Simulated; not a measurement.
# Rb2O (Fm-3m): convergence test of the plane-wave cutoff, by script

Aim: a convergence test of the plane-wave cutoff, for Rb2O (Fm-3m), run from a script.

Computed with the Python package of the program. Level of theory: DFT LDA, plane waves, PAW.

**1. Starting point**

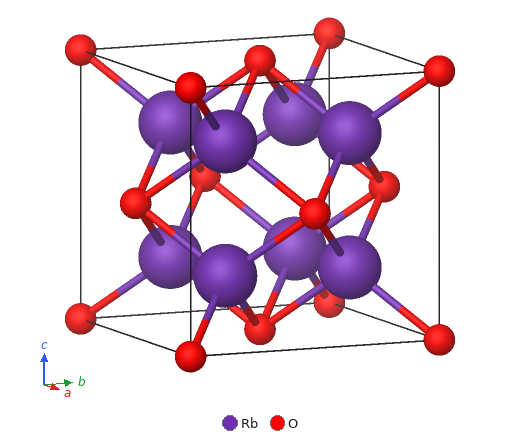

The starting structure, viewed slightly off an axis; rubidium purple, oxygen red. The cell is the conventional one. Atoms on cell faces are repeated.

No structure file is read: the coordinates are typed or built in the script.

**2. Script**

ecut.py

```python
"""Cutoff test for Rb2O."""

import csv

import dft as az

cell = (
    az.Lattice.from_parameters(4.7659, 4.7659, 4.7659, alpha=60.0, beta=60.0, gamma=60.0)
    .atom("Rb", (0.25, 0.25, 0.25))
    .atom("Rb", (0.75, 0.75, 0.75))
    .atom("O", (0.0, 0.0, 0.0))
)

calc = cell.calculation()
calc = calc.kpoints(5, 5, 5).functional(az.Functional.LDA)
calc = calc.occupations("Marzari-Vanderbilt", width=0.02)
calc = calc.stress()

rows = []
for value in [250, 300, 350, 400]:
    report = calc.basis(value).run(threads=1, pin="off").report
    rows.append((value, report["free_energy_ev"] / len(report["lattice"]["sites"]), report["n_iterations"], sum(report["stress_gpa"][i][i] for i in range(3)) / 3, report["n_pw"]))

with open("ecut.csv", "w", newline="") as handle:
    writer = csv.writer(handle)
    writer.writerow(["cutoff (eV)", "F/atom (eV)", "iterations", "P (GPa)", "plane waves"])
    writer.writerows([round(v, 5) if isinstance(v, float) else v for v in row] for row in rows)

# the last row is the reference
for row in rows[:-1]:
    shift = 1000 * (row[1] - rows[-1][1])
    print(f"{row[0]}: {shift:+.2f} meV/atom" + ("  (within 5 meV)" if abs(shift) < 5 else ""))
```

**3. The calls as engine input**

The package turns the script's settings into the engine's input (first run):

```yaml
crystal:
  lattice:
    a: 4.7659
    b: 4.7659
    c: 4.7659
    alpha: 60.0
    beta: 60.0
    gamma: 60.0
  atoms:
    - { symbol: Rb, position: [0.25, 0.25, 0.25] }
    - { symbol: Rb, position: [0.75, 0.75, 0.75] }
    - { symbol: O, position: [0.0, 0.0, 0.0] }
basis:
  ecutwfc: 250.0
kpoints:
  mp_grid:
    grid: [5, 5, 5]
hamiltonian:
  xc: lda
scf:
  occupations:
    method: cold
    width: 0.02
output:
  stress: true
```

**4. Running it**

Command:

```
python ecut.py
```

Log:

```text
DeckWarning: basis.ecutwfc = 250 eV is below the records' recommended 420 eV, and the density's cutoff is lower with it unless basis.ecutrho_ratio is high enough to keep the records' density cutoff: compare with a run at a higher cutoff
DeckWarning: basis.ecutwfc = 300 eV is below the records' recommended 420 eV, and the density's cutoff is lower with it unless basis.ecutrho_ratio is high enough to keep the records' density cutoff: compare with a run at a higher cutoff
DeckWarning: basis.ecutwfc = 350 eV is below the records' recommended 420 eV, and the density's cutoff is lower with it unless basis.ecutrho_ratio is high enough to keep the records' density cutoff: compare with a run at a higher cutoff
DeckWarning: basis.ecutwfc = 400 eV is below the records' recommended 420 eV, and the density's cutoff is lower with it unless basis.ecutrho_ratio is high enough to keep the records' density cutoff: compare with a run at a higher cutoff
250: +654.58 meV/atom
300: +162.90 meV/atom
350: +31.59 meV/atom
```

(Warnings from the package without file and line.)

It took 3.3 s on 1 thread, shared host.

ecut.csv, as written:

```csv
cutoff (eV),F/atom (eV),iterations,P (GPa),plane waves
250,-2298.46515,10,-2.9634,701
300,-2298.95683,8,-2.46238,893
350,-2299.08814,8,-2.50148,1139
400,-2299.11973,8,-2.52169,1411
```

**5. What changed from run to run**

The engine's inputs for the other runs:

Run 2, against run 1:

```diff
@@ -14 +14 @@
-  ecutwfc: 250.0
+  ecutwfc: 300.0
```

Run 3, against run 1:

```diff
@@ -14 +14 @@
-  ecutwfc: 250.0
+  ecutwfc: 350.0
```

Run 4, against run 1:

```diff
@@ -14 +14 @@
-  ecutwfc: 250.0
+  ecutwfc: 400.0
```

**6. The runs side by side**

From the records of these 4 runs:

```tsv
run	cutoff (eV)	energy from run 4 (meV/atom)	pressure (GPa)	SCF cycles	CPU time (s)
1	250	654.58	-2.96	10	0.52
2	300	162.90	-2.46	8	0.45
3	350	31.59	-2.50	8	0.57
4	400	0.00	-2.52	8	0.76
```

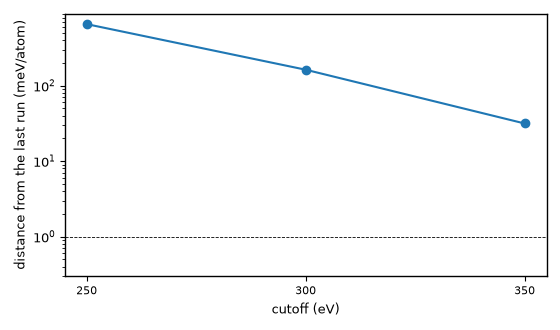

How far each run lies from the last one; the dashed line marks 1 meV/atom.

**7. What came out**

| quantity | value |
| --- | --- |
| runs compared | 4 |
| last run but one, from the last | +31.59 meV/atom |
| within 5 meV/atom of the last run from | no earlier run |

**Reading.** Runs 1, 2, 3: each has a cutoff far under the recommended one, so what rests on them isn't a property of the system. The last two runs still differ by 31.6 meV/atom, so the sweep hasn't reached convergence. The energy falls with every larger basis, as the variational principle has it. Shifts are counted from the last row, which is itself no proven limit.
